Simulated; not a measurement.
## Ge: a failed or faulty run and its cure

System: Ge (1 atom in the cell).
Method of the first run: DFT, PBEsol, plane waves, PAW.

The structure derives from a Materials Project entry. Text and figures count atoms from 1; the logs count them from 0 in places.

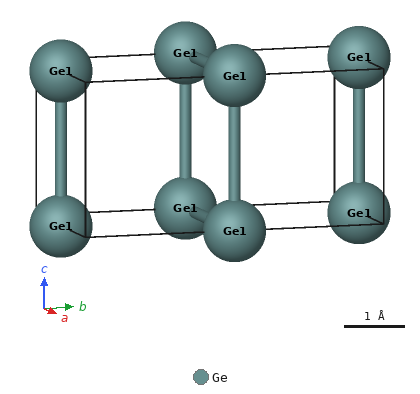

Figure 1. The input geometry (ball-and-stick view of the cell 2 times as large as that of the calculation, set on its symmetry axes, seen slightly off an axis; atoms are numbered from 1 in the order of the input).

### Input, the first run
```yaml
crystal:
  lattice:
    - [1.3826056148, -2.6328787973, 0.0]
    - [1.3826056148, 2.6328787973, 0.0]
    - [0.0, 0.0, 2.6427277819]
  atoms:
    - { symbol: Ge, position: [0.5, 0.5, 0.0] }
basis:
  ecutwfc: 420
kpoints:
  mp_grid: { grid: [24, 24, 22] }
hamiltonian:
  xc: pbesol
scf:
  occupations: { method: gaussian, width: 0.15 }
  max_iter: 75
output:
  forces: true
  eigenvalues: true
  stress: true
magnetization:
  spin_polarized: [1, 2]
```

Launched with:
```bash
dft run input.yaml --threads 1 --pin off --max-ram 2560MiB --backend cpu --events-out ev --progress --plain --runs-dir out
```

Hardware: 1 thread of Arm Neoverse V2, 112 GiB of memory available, shared host.

### Output (the first run)
```
Error: YAML parse error: error: line 22 column 19: expected string scalar
  --> <input>:22:19
   |
20 |   stress: true
21 | magnetization:
22 |   spin_polarized: [1, 2]
   |                   ^ expected string scalar
```

### What went wrong, and how is the input to be mended?

A setting was made wrong on purpose: a value of the wrong type (`magnetization.spin_polarized`). The program refused the input: “YAML parse error: error: line 22 column 19: expected string scalar --> <input>:22:19 | 20 | stress: true 21 | magnetization: 22 | spin_polarized: [1, 2] | ^ expected string scalar”

A run of the same system that converges differs from this input as follows (lines with − go, lines with + come):
```diff
-  max_iter: 75
-magnetization:
-  spin_polarized: [1, 2]
```

### Output, shortened to warnings, some set-up lines, iterations and results (the second run)
```
Basis set: ecut = 420 eV, 373 PW (Γ), exchange–correlation on 40×40×36 points (8 copies of the dense FFT grid, shifted against one another)
Symmetry: 8 space group operations
k-points: 1884 of 12672
Initial density: superposition of atomic densities (neutral atoms: chi_scale 0, normalization atom), corrected by the library's trained network
[...]
SCF iter   1: F=—  HF=-4253.298726 eV  |F-HF|=—  |Δ(HF+E_count)|=         —  Δρ=2.05e-3  dr2=4.32e-4  ethr=1.77e-3  ⟨swp⟩=5.0  Hψ=116378  notcnv=0
SCF iter   2: F=—  HF=-4253.298286 eV  |F-HF|=—  |Δ(HF+E_count)|=   4.39e-4  Δρ=1.02e-3  dr2=1.47e-4  ethr=3.09e-6  ⟨swp⟩=2.0  Hψ=46993  notcnv=0
SCF iter   3: F=—  HF=-4253.298284 eV  |F-HF|=—  |Δ(HF+E_count)|=   2.23e-6  Δρ=3.44e-4  dr2=1.63e-5  ethr=1.05e-6  ⟨swp⟩=1.0  Hψ=20487  notcnv=0
SCF iter   4: F=—  HF=-4253.298287 eV  |F-HF|=—  |Δ(HF+E_count)|=   3.09e-6  Δρ=3.56e-5  dr2=8.96e-8  ethr=1.16e-7  ⟨swp⟩=2.0  Hψ=31986  notcnv=0
SCF iter   5: F=-4253.298287 eV  HF=-4253.298287 eV  |F-HF|=6.54e-9  |Δ(HF+E_count)|=   5.76e-8  Δρ=6.86e-6  dr2=4.89e-9  ethr=6.40e-10  ⟨swp⟩=2.0  Hψ=33743  notcnv=0
SCF iter   6: F=-4253.298287 eV  HF=-4253.298287 eV  |F-HF|=1.73e-11  |Δ(HF+E_count)|=   2.08e-9  Δρ=4.97e-7  dr2=1.36e-11  ethr=3.50e-11  ⟨swp⟩=1.3  Hψ=64635  notcnv=0
SCF 1 converged in 6 iterations: F = -4253.298287 eV  dr2 = 1.36e-11
SCF converged after 6 iterations
Free energy (F): -4253.298287 eV
Harris-Foulkes:  -4253.298287 eV  (|F-HF|=1.73e-11)
Internal energy: -4253.293399 eV  (E = F + TS)
E sigma→0 (E₀):  -4253.295843 eV
Entropy (-TS):   -0.004888 eV (-4.888 meV/atom)
Fermi energy:    10.502872 eV
--- Per-component energies (eV) ---
  E_band       = -120.089646
  E_kinetic    = 110.556836
  E_local      = -2176.935890  (includes V_loc(G=0)·N_el)
  E_nonlocal   = 417.690812
  E_hartree    = 950.951362
  E_xc         = -74.985130
  E_vxc        = -64.670522  (∫ρ·V_xc dr)
  E_paw        = -1976.608489  (= ΣΔE_a)
  E_vpaw       = -308.633805  (= ΣTr[D̂ρ^β])
  E_aug_tail   = 0.000326  (compensation charges beyond the density's cutoff)
  E_ewald      = -1504.881162
  E_core_change = 0.917936  (= ΣΔE_core)
  E_smearing   = -0.004888  (= −TS)
  E_closure    = 0.000000  (closes the sum)
  Σ components = -4253.298287   (vs F -4253.298287, Δ=0.00e0)
--- Forces (eV/Å), atoms counted from 1 ---
  atom   1  Ge    -0.00000000     0.00000000     0.00000000
  max |Σ_I F_I| component: 6.31e-30 eV/Å
--- Stress (GPa, compression-positive) ---
       -2.422178       0.000000       0.000000
        0.000000      -5.290695       0.000000
        0.000000       0.000000      -0.549419
  P = ⅓ Tr σ = -2.7541 GPa (-27.541 kbar)
```

### The two runs side by side

| quantity | the first run | the second run |
| --- | --- | --- |
| outcome | refused | converged |
| free energy per atom (eV) | – | −4253.2983 |
| gap on the mesh (eV) | – | 0.00 |
| pressure (GPa) | – | −2.75 |
| volume per atom (Å³) | – | 19.24 |
| largest force (eV/Å) | – | 0.000 |
| SCF iterations | – | 6 |
| irreducible k-points | – | 1884 |
| plane waves at Γ | – | 373 |
